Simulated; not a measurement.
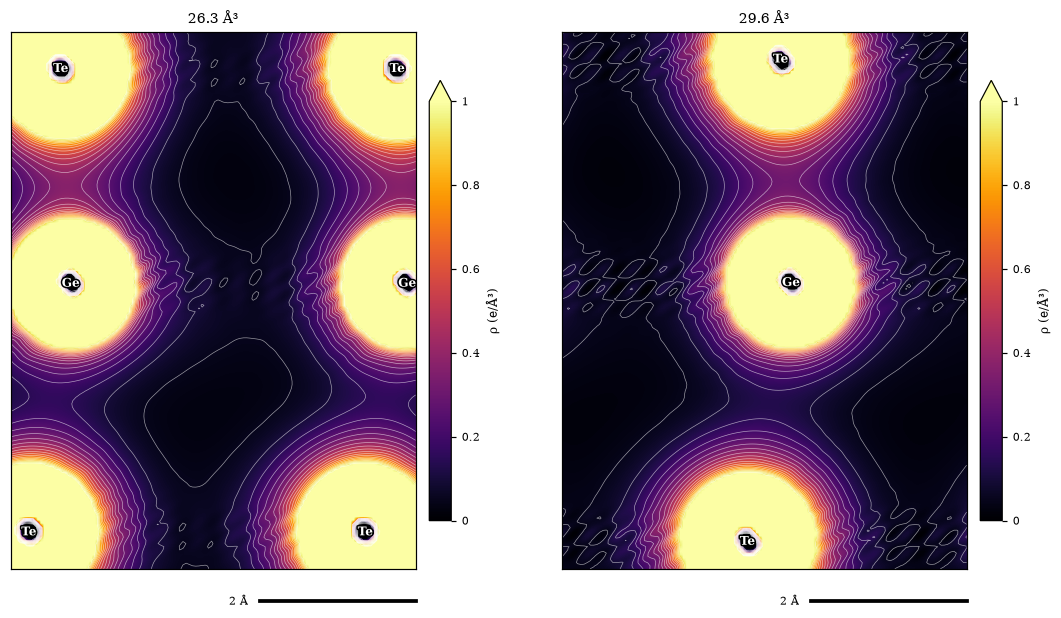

GeTe. The valence electron density of cells scaled evenly to different volumes (given per atom above each panel), on the (11̄0) plane of each (indices in the axes of the cell below), at one length scale and on one colour scale.

A structure from a database of computed crystals, not necessarily the ambient phase.

Theory: the program Kohn-Sham DFT of a periodic cell, PBE, SPMS NC.

The density is the valence pseudo-density of a pseudopotential calculation; it isn't the true density close to the nuclei.

The largest cell:

```xyz
2
Lattice="2.1356 1.2330 3.7512 -2.1356 1.2330 3.7512 0.0000 -2.4659 3.7512" Properties=species:S:1:pos:R:3 pbc="T T T"
Te    0.0000    0.0000    5.3029
Ge    0.0000    0.0000    0.0876
```

| volume (Å³/atom) | Ge–Te contact in the plane (Å) | ρ at its midpoint (e/Å³) | pressure (GPa) | gap on the mesh (eV) | 
| --- | --- | --- | --- | --- |
| 26.28 | 2.755 | 0.385 | 4.6 | 0.40 | 
| 27.40 | 2.794 | ? | ? | ? | 
| 29.63 | 2.868 | 0.326 | −1.4 | 0.65 | 

Q: Estimate the missing row, and compare with the calculation.

A: Over the known rows ln ρ falls by 1.47 per Å of Ge–Te distance (the line through the two), which gives 0.364 e/Å³ at 2.794 Å; the calculation gives 0.364 e/Å³. For the pressure, a straight line in volume between the neighbouring rows gives 2.6 GPa; the calculation gives 2.1, lower because pressure rises ever faster on compression. For the gap on the mesh, a straight line in volume between the neighbouring rows gives 0.48 eV; the calculation gives 0.50.

Cost: 3 timed runs behind this (PBE single point; inputs of 2 atoms) took 8.7 to 9.5 s of wall time each, on 2 threads of Arm Neoverse V1. Launch command: `dft run input.yaml --threads 2 --pin off --max-ram 5120MiB --backend cpu --events-out ev --progress --plain --runs-dir out`. The hosts were shared, and the program was a development build.
